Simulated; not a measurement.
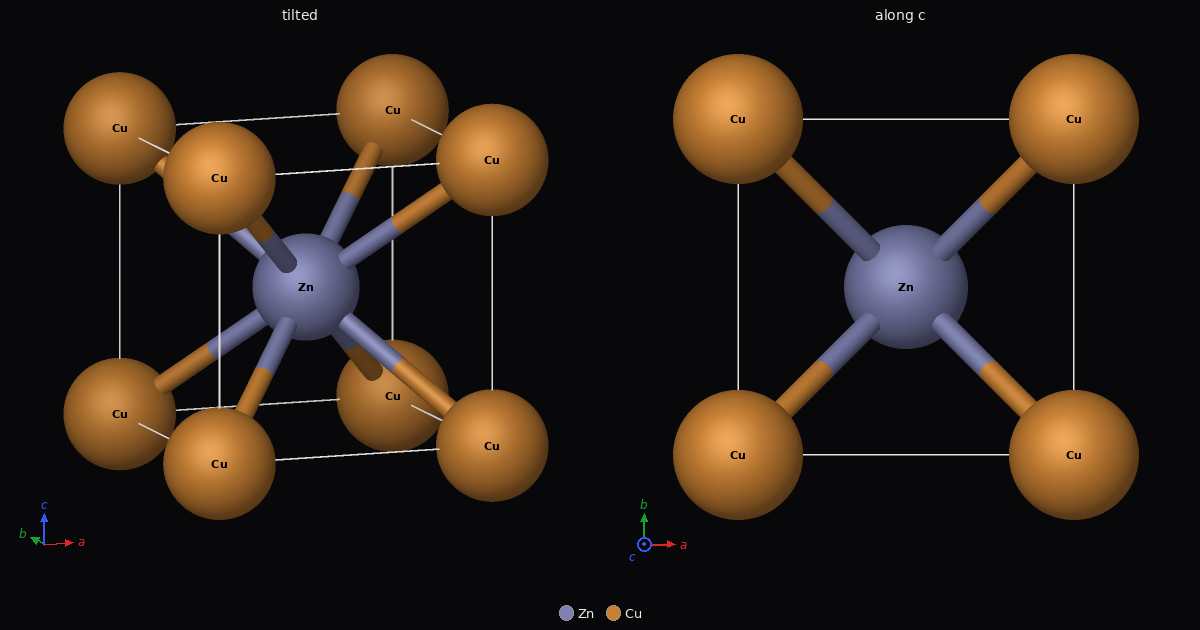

Crystal structure, ball-and-stick style, seen slightly off an axis and along the c axis. The edges of the conventional unit cell are marked. Cell: a = 2.91 Å, b = 2.91 Å, c = 2.91 Å, α = 90.00°, β = 90.00°, γ = 90.00°.

The structure comes from a structure as deposited in the Crystallography Open Database. Earlier steps of the study may have refined or changed the cell and positions. The program was used for an electronic-structure calculation on it.

Question: Explain the picture.

Answer: The solid is ZnCu. The atoms follow space group Pm-3m (No. 221); the Bravais lattice is primitive cubic. Its structure type: caesium chloride (CsCl, B2) type. The cell comprises 1 formula unit: 1 Zn, 1 Cu. Around each Zn lie eight Cu in a cubic arrangement at about 2.5 Å. Each Cu is bonded to eight Zn in a cubic arrangement at about 2.5 Å. The bonds build a three-dimensional framework.

Computed with DFT PBEsol, scalar-relativistic, plane waves, PAW. Settings: a kinetic-energy cutoff of 420 eV, k-mesh 14×14×14, Gaussian smearing of 0.1 eV, no spin polarisation.

Question: Is it conducting or gapped at this level?

Answer: A metal: bands cross the Fermi level.

Question: What net charge does each kind of atom have (Bader)?

Answer: Zn +0.17 e; Cu -0.17 e.

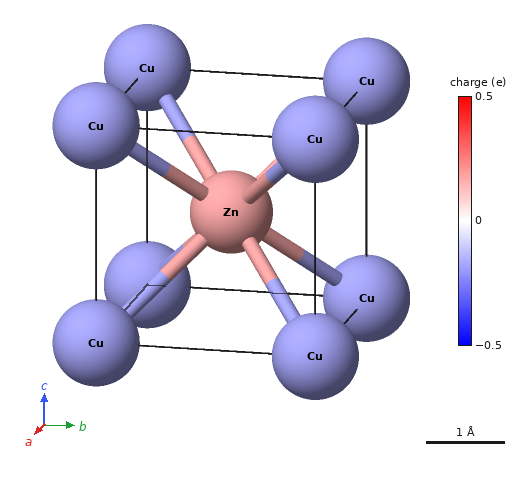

The atoms coloured by those charges. The run's cell of 2 atoms is drawn.

Question: Does the calculation find this structure at rest?

Answer: Yes. All forces vanish to within 0.01 eV/Å. The pressure is 0.0 GPa, close to zero.

Time and hardware: a run of the PBEsol single point behind this (2 atoms in its input) needed 17 s on one thread of Intel Xeon 6975P-C (Granite Rapids), with a peak memory of 0.41 GiB. The command was `dft run input.yaml --threads 1 --pin off --max-ram 2560MiB --backend cpu --events-out ev --progress --plain --runs-dir out`. The host was shared with other jobs. The program was a development build.
